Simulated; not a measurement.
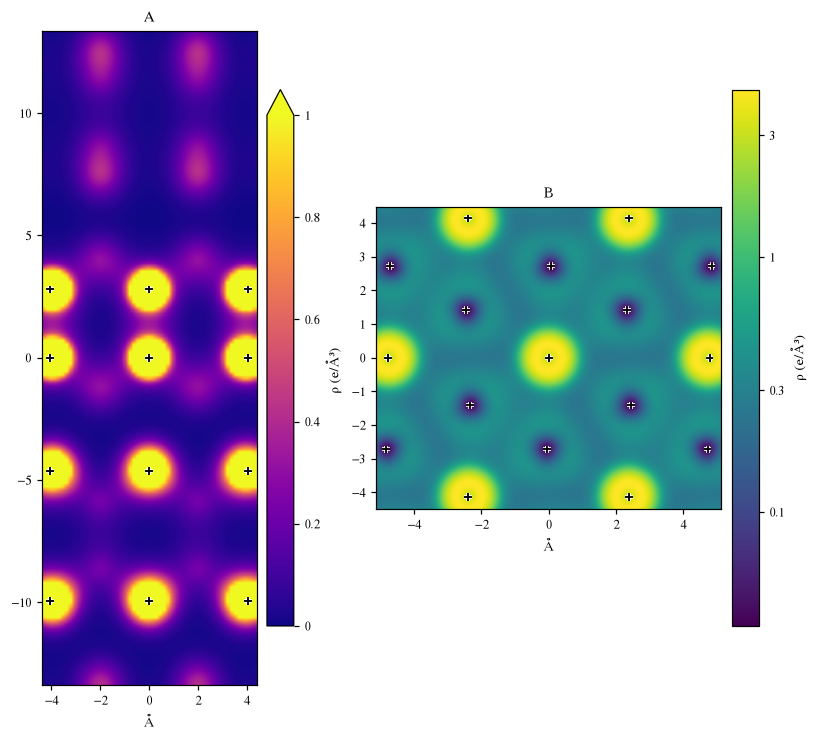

The valence electron density of 2 systems, each on a plane through atoms (crosses mark nuclei in the plane).

Level of theory: DFT r2SCAN, scalar-relativistic, plane waves, PAW.

System 1: TaSi$_{2}$, the (001) plane of the calculation cell. Space group P6₄22.

```
Ta Si
1.0
    -4.77997    0.00000    0.00000
    -2.38998   -4.13957    0.00000
     0.00000    0.00000   13.10951
Ta Si
6 12
Direct
  0.50000 0.00000 0.00000
  0.50000 0.00000 0.50000
  0.00000 0.50000 0.33333
  0.00000 0.50000 0.83333
  0.50000 0.50000 0.16667
  0.50000 0.50000 0.66667
  0.15827 0.68345 0.00000
  0.15827 0.68345 0.50000
  0.31655 0.84173 0.33333
  0.31655 0.84173 0.83333
  0.15827 0.15827 0.16667
  0.15827 0.15827 0.66667
  0.84173 0.31655 0.00000
  0.84173 0.31655 0.50000
  0.68345 0.15827 0.33333
  0.68345 0.15827 0.83333
  0.84173 0.84173 0.16667
  0.84173 0.84173 0.66667
```

System 2: InSe, the (100) plane of the conventional cell. Space group R3m.

Q: Match each panel to its system.

A: Panel A is system 2, InSe: the plane holds In and Se. In–In (2.80 Å): the density is about 0.34 e/Å³ at the midpoint. Panel B is system 1, TaSi$_{2}$: the plane holds Ta and Si. Si–Si (2.62 Å): ρ is about 0.34 e/Å³ halfway.

Wall-clock times: r2SCAN single point (18 atoms), 66 s on 2 threads of Arm Neoverse V2; r2SCAN cell relaxation (4 atoms), 16 min on one thread of Intel Xeon Platinum 8375C (Ice Lake). This isn't a like-for-like benchmark. The hosts were shared with other jobs. The program was a development build.
